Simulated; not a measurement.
System ScCuO₂ (space group P6_3/mmc, No. 194); source of the atomic positions: coordinates from a relaxation with the program, DFT, PAW plane waves, pbe+U.

Space group P6_3/mmc (No. 194). a = 3.242 Å, b = 3.242 Å, c = 11.457 Å, α = 90.00°, β = 90.00°, γ = 120.00°

| atom | site | symmetry | x | y | z |
| --- | --- | --- | --- | --- | --- |
| Cu | 2c | -6m2 | 0.3333 | 0.6667 | 0.2500 |
| Sc | 2a | -3m. | 0.0000 | 0.0000 | 0.0000 |
| O | 4f | 3m. | 0.3333 | 0.6667 | 0.0889 |

Bonds are taken as Cu–O below 2.1 Å and O–Sc below 2.4 Å; no other contact counts. Atoms with one bond or none are removed and atoms with two bonds are replaced by edges, until no such atom is left.

What net does this leave?

The result is a binodal (4,6)-connected, three-periodic net: O is a 4-connected node; Sc is a 6-connected node, in the ratio 2:1. Cu becomes part of the edges. It is a single net, without interpenetration.

```tsv
node	links	point symbol	coordination sequence
O	4	4^3.6^3	4 15 27 51 82
Sc	6	4^6.6^6.8^3	6 12 32 54 78
```

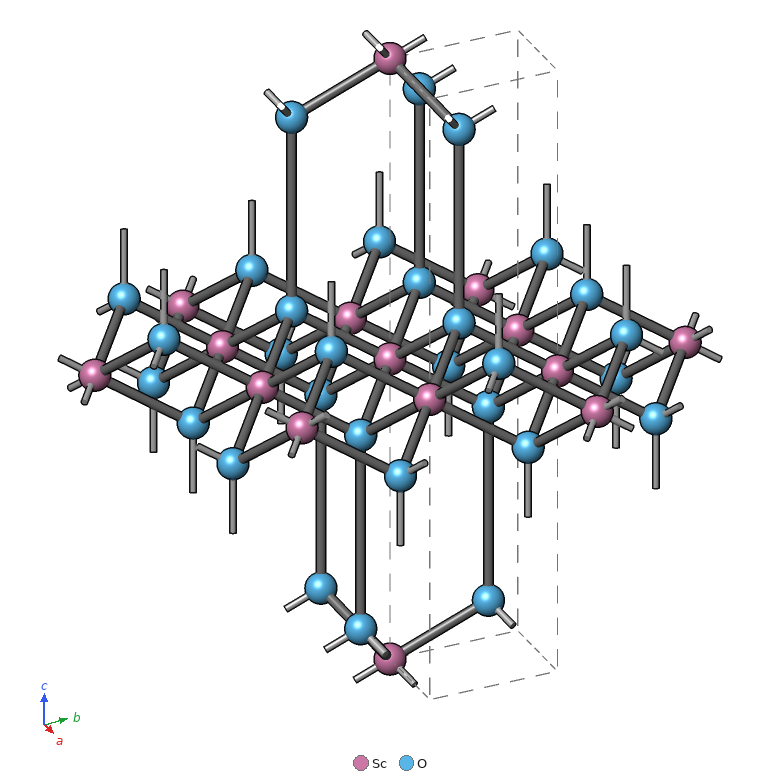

Nodes are coloured by topological kind. Edges to nodes outside the piece are drawn as stubs.

Cost: the run behind this (8 atoms in its input) needed 63 s of wall time on 2 threads of Arm Neoverse V2. Command: `dft run input.yaml --threads 2 --pin off --max-ram 3584MiB --backend cpu --events-out ev --progress --plain --runs-dir out`. The host was shared, and the program was a development build.
